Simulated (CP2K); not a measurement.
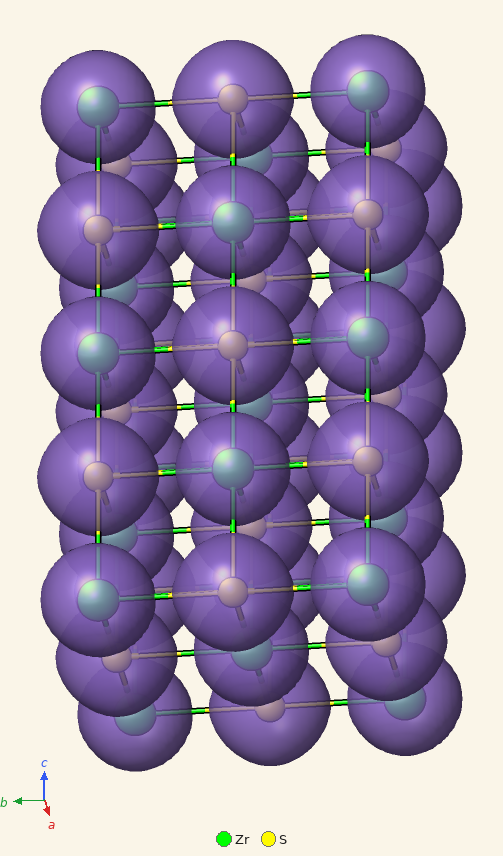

*ZrS. Isosurface of the valence pseudo-density at 0.4 e/Å³ (purple), seen at an oblique angle. Sticks mark near contacts.*

Space group Fm-3m; computed pressure about −5 GPa in this cell.

The calculation used Kohn-Sham DFT of a periodic cell, PBEsol, GTH-PBE with UZH-TZVP basis in CP2K 2026.2.

In a pseudopotential calculation such maps are meaningful between the atoms, not at the nuclei.

**Which contacts does the surface bridge?**

At this value the density breaks into separate islands; it holds about 75 % of the electrons treated as valence. It bridges none of the near contacts. It is pinched off along the sampled Zr–S (2.62 Å) contacts. On the grid the lowest density along these lines, outside the cores, is 0.33 e/Å³ (Zr–S, 2.62 Å).

Run time: the PBEsol single point behind this (2 atoms in its input) took 81 s (wall time) on one thread of Arm Neoverse V1. The command was `OMP_NUM_THREADS=1 cp2k.psmp -i zrs_scf.inp -o zrs_scf.out`. The host was shared with other jobs.
